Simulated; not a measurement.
System: InP (space group F-43m).

Calculation: plane-wave DFT, no spin polarisation; energies at scaled volumes of the given cell, shape and fractions fixed, counted from the fit's minimum, third-order Birch-Murnaghan fit. All runs: no spin polarisation.

occupations Fermi–Dirac; smearing width 0.05 eV; potentials built-in PAW.

Settings that differ: r2SCAN: density cutoff 2000 eV, wave cutoff 500 eV, k mesh 8×8×8; wPBEh: density cutoff 1680 eV, wave cutoff 420 eV, k mesh 4×4×4.

What does the calculation give for the energy against volume, with one curve for each functional? The cases: r2SCAN; wPBEh.

The fitted equilibrium volumes, smallest first, are r2SCAN 25.762, wPBEh 25.801 Å³/atom. The fitted bulk moduli, smallest first, are r2SCAN 68.4, wPBEh 69.8 GPa.

r2SCAN:
```json
{"volume (Å³/atom)": "23.66", "energy (meV/atom)": "42.91"}
{"volume (Å³/atom)": "24.16", "energy (meV/atom)": "23.91"}
{"volume (Å³/atom)": "24.66", "energy (meV/atom)": "10.83"}
{"volume (Å³/atom)": "25.17", "energy (meV/atom)": "3.06"}
{"volume (Å³/atom)": "25.67", "energy (meV/atom)": "0.07"}
{"volume (Å³/atom)": "26.17", "energy (meV/atom)": "1.37"}
{"volume (Å³/atom)": "26.68", "energy (meV/atom)": "6.50"}
```

wPBEh:
```json
{"volume (Å³/atom)": "23.66", "energy (meV/atom)": "45.61"}
{"volume (Å³/atom)": "24.16", "energy (meV/atom)": "25.67"}
{"volume (Å³/atom)": "24.66", "energy (meV/atom)": "11.89"}
{"volume (Å³/atom)": "25.17", "energy (meV/atom)": "3.56"}
{"volume (Å³/atom)": "25.67", "energy (meV/atom)": "0.14"}
{"volume (Å³/atom)": "26.17", "energy (meV/atom)": "1.14"}
{"volume (Å³/atom)": "26.68", "energy (meV/atom)": "6.09"}
```

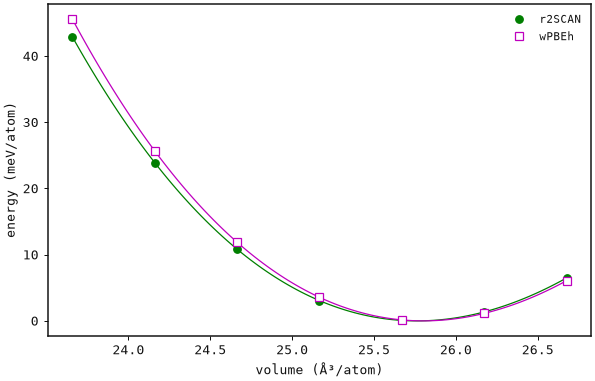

Keep in mind: coarse k mesh (wPBEh).

Wall-clock times with 2 atoms in the input: r2SCAN single point (7 runs), 2.9 to 4.4 s each on one thread; wPBEh single point (7 runs), 8.6 to 9.9 s each on 2 threads; r2SCAN equation of state, 24 s on one thread; wPBEh equation of state, 65 s on 2 threads. They ran on Arm Neoverse V1 or Intel Xeon at 2.3 GHz. Each time covers all that its run computed. The hosts were shared, and the program was a development build.
